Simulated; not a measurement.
System: SnO₂, space group Pbcn (No. 60).

The given structure:
```yaml
crystal:
  lattice:
    - [4.70341, 0.00000, 0.00000]
    - [0.00000, 5.69497, 0.00000]
    - [0.00000, 0.00000, 5.20424]
  atoms:
    - { symbol: Sn, position: [0.50000, 0.66731, 0.75000] }
    - { symbol: Sn, position: [0.00000, 0.83269, 0.25000] }
    - { symbol: Sn, position: [0.50000, 0.33269, 0.25000] }
    - { symbol: Sn, position: [0.00000, 0.16731, 0.75000] }
    - { symbol: O, position: [0.73100, 0.60491, 0.07765] }
    - { symbol: O, position: [0.23100, 0.89509, 0.92235] }
    - { symbol: O, position: [0.76900, 0.89509, 0.57765] }
    - { symbol: O, position: [0.26900, 0.60491, 0.42235] }
    - { symbol: O, position: [0.73100, 0.39509, 0.57765] }
    - { symbol: O, position: [0.23100, 0.10491, 0.42235] }
    - { symbol: O, position: [0.76900, 0.10491, 0.07765] }
    - { symbol: O, position: [0.26900, 0.39509, 0.92235] }
```

Computed with an electronic-structure code: harmonic phonon frequencies at the zone centre with atoms at rest in the given cell, without the long-range term of polar modes, the three translations left out, imaginary frequencies are negative; plane waves with PAW datasets, Γ-centred k mesh. Level: LDA, no spin polarisation.

```json
{"setting": "wave cutoff", "value": "420 eV"}
{"setting": "k mesh", "value": "6×6×6"}
{"setting": "occupations", "value": "fixed"}
{"setting": "pressure", "value": "0 GPa"}
{"setting": "phonon method", "value": "linear response"}
```

Predict the zone-centre optical phonon frequencies (the three acoustic modes are left out).

No frequency is imaginary, so the structure is stable to these displacements (zone-boundary modes weren't tested here). The highest mode lies at 734.6 cm⁻¹ (without the field of polar modes).

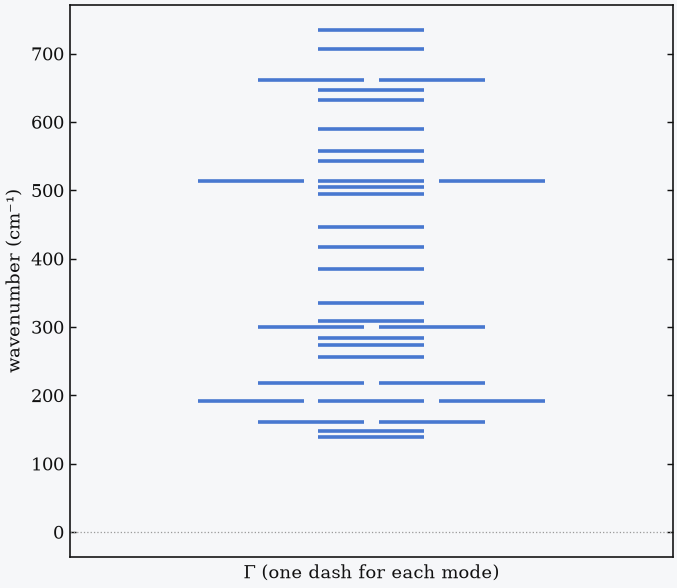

Limits of the calculation: response not fully shown to be converged on the k mesh.

Time and hardware: the LDA phonon run behind this needed 3.4 min of wall time on 4 threads of Intel Xeon 6975P-C (Granite Rapids), with a peak memory of 4.3 GiB. Command: `dft run input.yaml --threads 4 --pin off --max-ram 12288MiB --backend cpu --events-out ev --progress --plain --runs-dir out`. The host was shared, so the time is rough. The program was a development build.
